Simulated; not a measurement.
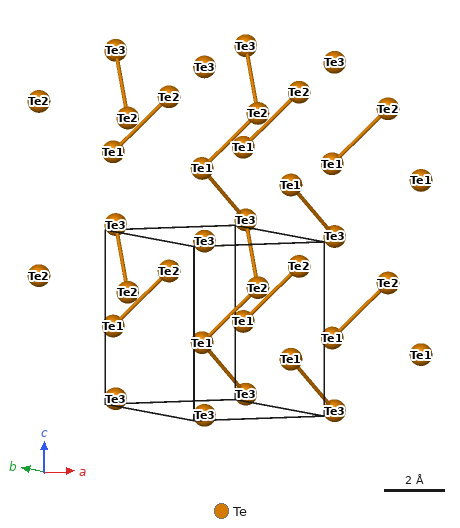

Reference structure: a symmetric starting cell of Te. The picture is a ball-and-stick view of the cell of the calculation, repeated 2 × 2 × 2 with one cell outlined, seen from a free direction.

Theory: DFT PBE, scalar-relativistic, plane waves, PAW. (plane-wave cutoff 420 eV; k-point mesh 9 × 9 × 6; occupations gaussian; smearing width 0.05 eV; no spin polarisation)

Now this is done to it. The cell is strained by +2.2 % along c and −0.8 % across it (volume +0.4 %) and atoms are displaced by 0.10 Å relative to the cell: Te1 0.10 Å along −a. No relaxation follows. The starting cell wasn't computed here and needn't be at equilibrium, so the pressure needn't be due to the change alone.

What is the effect?

Answer. Some distances before and after: Te–Te 2.789 → 2.929 Å. The space group stays P3_121 (No. 152). The pressure is −0.1 GPa (not all of it need come from the change, since the unchanged cell can be under pressure at this level too). The principal stresses (compression positive) are −0.6 GPa along c and 0.2 GPa across it. The largest forces, 0.091 eV/Å, act on Te1, Te2 and Te3; on Te2 it points along +b. The forces point straight back along the displacements (cosine −1.00).

Drawn alike, the variant:

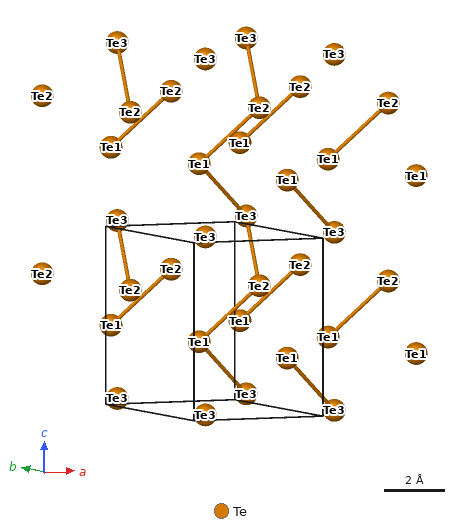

The PBE single point behind this (3 atoms in its input) took 29 s of wall time on one thread (processor not recorded). The command was `dft run input.yaml --threads 1 --pin off --max-ram 1331MiB --backend cpu --events-out ev --progress --plain --runs-dir out`. The program was a development build.
